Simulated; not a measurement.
**Al$_{2}$O$_{3}$: 7 runs along one coordinate**

System: Al$_{2}$O$_{3}$ (R3m, 5 atoms in the cell).
Method: DFT PBEsol, scalar-relativistic, plane waves, PAW, no spin polarisation.

The 7 runs differ only in the geometry, by an even scaling of the cell at fixed fractional positions. The structure derives from a Materials Project entry.

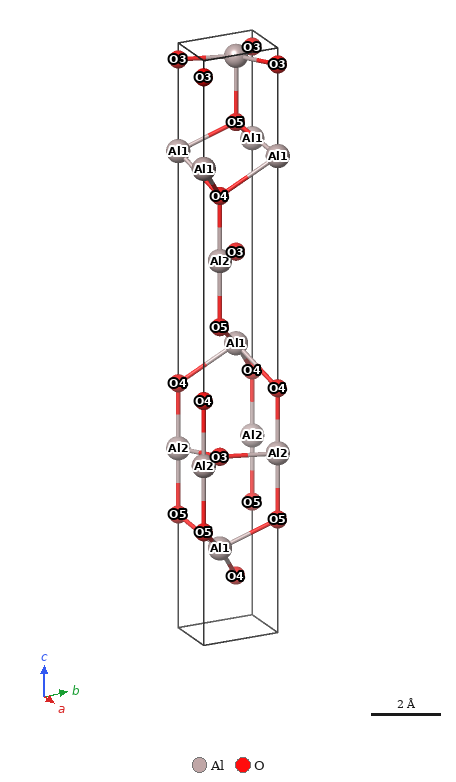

Figure 1. The structure of run 4 (ball-and-stick view of the cell 3 times as large as that of the calculation, set on its symmetry axes, seen slightly off an axis; atoms are numbered from 1 in the order of the input).

### Input of run 4
```yaml
crystal:
  lattice:
    - [1.5078859761, 0.8705783742, 5.7745439075]
    - [-1.5078859761, 0.8705783742, 5.7745439075]
    - [0.0, -1.7411567484, 5.7745439075]
  atoms:
    - { symbol: Al, position: [0.8151062193, 0.8151062193, 0.8151062193] }
    - { symbol: Al, position: [0.3067248796, 0.3067248796, 0.3067248796] }
    - { symbol: O, position: [0.9717880947, 0.9717880947, 0.9717880947] }
    - { symbol: O, position: [0.4178820208, 0.4178820208, 0.4178820208] }
    - { symbol: O, position: [0.1935388047, 0.1935388047, 0.1935388047] }
basis:
  ecutwfc: 520.0
kpoints:
  mp_grid: { grid: [9, 9, 9] }
hamiltonian:
  xc: pbesol
scf:
  occupations: { method: gaussian, width: 0.05 }
output:
  forces: true
  stress: true
  eigenvalues: true
```

Command:
```bash
dft run input.yaml --threads 1 --pin off --max-ram 2048MiB --backend cpu --events-out ev --progress --plain --runs-dir out
```

Lattice vectors (Å) and fractional positions of run 4:
```
   1.507886    0.870578    5.774544
  -1.507886    0.870578    5.774544
   0.000000   -1.741157    5.774544
Al  0.815106  0.815106  0.815106
Al  0.306725  0.306725  0.306725
O   0.971788  0.971788  0.971788
O   0.417882  0.417882  0.417882
O   0.193539  0.193539  0.193539
```

Run 2 differs from it as follows:
```diff
-    - [1.5078859761, 0.8705783742, 5.7745439075]
-    - [-1.5078859761, 0.8705783742, 5.7745439075]
-    - [0.0, -1.7411567484, 5.7745439075]
+    - [1.4805665329, 0.8548054863, 5.6699223865]
+    - [-1.4805665329, 0.8548054863, 5.6699223865]
+    - [0.0, -1.7096109726, 5.6699223865]
```

### Results, with one run withheld

| run | volume per atom (Å³) | free energy per atom, from the lowest run given (meV) | pressure (GPa) | gap on the mesh (eV) |
| --- | --- | --- | --- | --- |
| 1 | 8.369 | 50.97 | 23.06 | 4.79 |
| 2 | 8.611 | ? | ? | ? |
| 3 | 8.854 | 6.07 | 7.30 | 4.29 |
| 4 | 9.097 | 0.00 | 0.86 | 4.05 |
| 5 | 9.339 | 3.05 | −4.77 | 3.83 |
| 6 | 9.582 | 14.13 | −9.72 | 3.61 |
| 7 | 9.824 | 32.15 | −14.04 | 3.40 |

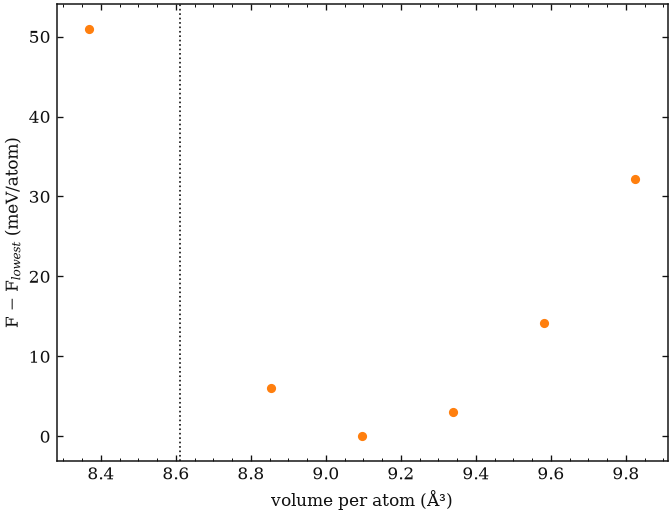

Figure 2. Free energy per atom of the runs given; the dotted line marks run 2.

What should run 2 give?

A cubic polynomial in V^(−2/3) (the Birch–Murnaghan form), fitted to the 6 runs given, misses them by under 0.01 meV per atom. With x = V^(−2/3) − 0.22848 Å⁻², it reads F = −0.047473 − 225.15 x + 2.7208e+05 x² − 7863.5 x³ (meV per atom). At run 2 it gives 22.61 meV per atom, and the run itself gives 22.61. The slope of the fit gives a pressure −dF/dV of 14.67 GPa there, and the run prints 14.67 GPa. The fit has its minimum at 9.132 Å³ per atom, where V d²F/dV² gives 222 GPa. Cell shape and fractional positions are held, so this is the stiffness under even scaling; the relaxed bulk modulus wasn't computed. The gap on the mesh goes, without turning, from 4.79 eV in run 1 to 3.40 eV in run 7; run 2 has 4.54 eV. These are gaps of this functional on this mesh, which can miss the band edges; they aren't the measured gap.

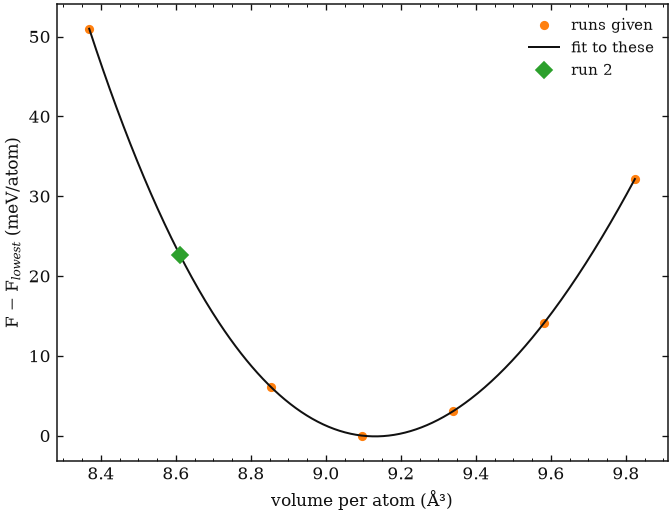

Figure 3. The fit and the withheld run.

### Output, shortened to warnings, some set-up lines, iterations and results (run 2)
```
Basis set: ecut = 520 eV, 1173 PW (Γ), FFT grids on a1−a3, a2−a3, a3, exchange–correlation on 48×48×90 points (8 copies of the dense FFT grid, shifted against one another)
Symmetry: 6 space group operations
k-points: 85 of 729 (time reversal used)
Initial density: superposition of atomic densities (neutral atoms: chi_scale 0, normalization atom), corrected by the library's trained network
[...]
SCF iter   1: F=—  HF=-2738.608537 eV  |F-HF|=—  |Δ(HF+E_count)|=         —  Δρ=1.42e-2  dr2=6.94e-2  ethr=1.77e-3  ⟨swp⟩=6.0  Hψ=8506  notcnv=0
SCF iter   2: F=—  HF=-2738.588141 eV  |F-HF|=—  |Δ(HF+E_count)|=   2.04e-2  Δρ=2.14e-3  dr2=2.06e-3  ethr=2.89e-4  ⟨swp⟩=2.8  Hψ=3321  notcnv=0  defer=84
SCF iter   3: F=—  HF=-2738.587762 eV  |F-HF|=—  |Δ(HF+E_count)|=   3.78e-4  Δρ=8.60e-4  dr2=1.79e-4  ethr=8.59e-6  ⟨swp⟩=2.7  Hψ=2242  notcnv=0
SCF iter   4: F=—  HF=-2738.587760 eV  |F-HF|=—  |Δ(HF+E_count)|=   2.13e-6  Δρ=1.07e-4  dr2=2.60e-6  ethr=7.47e-7  ⟨swp⟩=2.2  Hψ=2263  notcnv=0
SCF iter   5: F=—  HF=-2738.587737 eV  |F-HF|=—  |Δ(HF+E_count)|=   2.30e-5  Δρ=1.78e-5  dr2=7.07e-8  ethr=1.08e-8  ⟨swp⟩=2.0  Hψ=2117  notcnv=0
SCF iter   6: F=-2738.587737 eV  HF=-2738.587737 eV  |F-HF|=1.47e-9  |Δ(HF+E_count)|=   2.01e-8  Δρ=3.94e-6  dr2=3.69e-9  ethr=2.95e-10  ⟨swp⟩=2.3  Hψ=5016  notcnv=0
SCF 1 converged in 6 iterations: F = -2738.587737 eV  dr2 = 3.69e-9
SCF converged after 6 iterations
Free energy (F): -2738.587737 eV
Harris-Foulkes:  -2738.587737 eV  (|F-HF|=1.47e-9)
Internal energy: -2738.587737 eV  (E = F + TS)
E sigma→0 (E₀):  -2738.587737 eV
Fermi energy:    10.598891 eV
--- Per-component energies (eV) ---
  E_band       = 27.148841
  E_kinetic    = 592.416308
  E_local      = -1010.579124  (includes V_loc(G=0)·N_el)
  E_nonlocal   = 165.418882
  E_hartree    = 372.318468
  E_xc         = -303.431962
  E_vxc        = -346.862633  (∫ρ·V_xc dr)
  E_paw        = -1369.683498  (= ΣΔE_a)
  E_vpaw       = -117.883708  (= ΣTr[D̂ρ^β])
  E_aug_tail   = 0.002537  (compensation charges beyond the density's cutoff)
  E_ewald      = -1185.193489
  E_core_change = 0.144142  (= ΣΔE_core)
  E_smearing   = -0.000000  (= −TS)
  E_closure    = -0.000000  (closes the sum)
  Σ components = -2738.587737   (vs F -2738.587737, Δ=0.00e0)
--- Forces (eV/Å), atoms counted from 1 ---
  atom   1  Al     0.00000000    -0.00000000    -3.08137510
  atom   2  Al     0.00000000     0.00000000     1.50565934
  atom   3  O     -0.00000000    -0.00000000    -0.66304550
  atom   4  O      0.00000000     0.00000000     0.87673213
  atom   5  O      0.00000000     0.00000000     1.36201685
  max |Σ_I F_I| component: 1.23e-5 eV/Å
--- Stress (GPa, compression-positive) ---
       17.725323       0.000000       0.000000
        0.000000      17.725323       0.000000
        0.000000       0.000000       8.566615
  P = ⅓ Tr σ = 14.6724 GPa (146.724 kbar)
```

Cost: 7 timed runs behind this (PBEsol single point; inputs of 5 atoms) took 3.2 to 4.6 s of wall time each (median 3.8 s), on one thread of Intel Xeon 6975P-C (Granite Rapids). The hosts were shared, so the times are rough. The program was a development build.
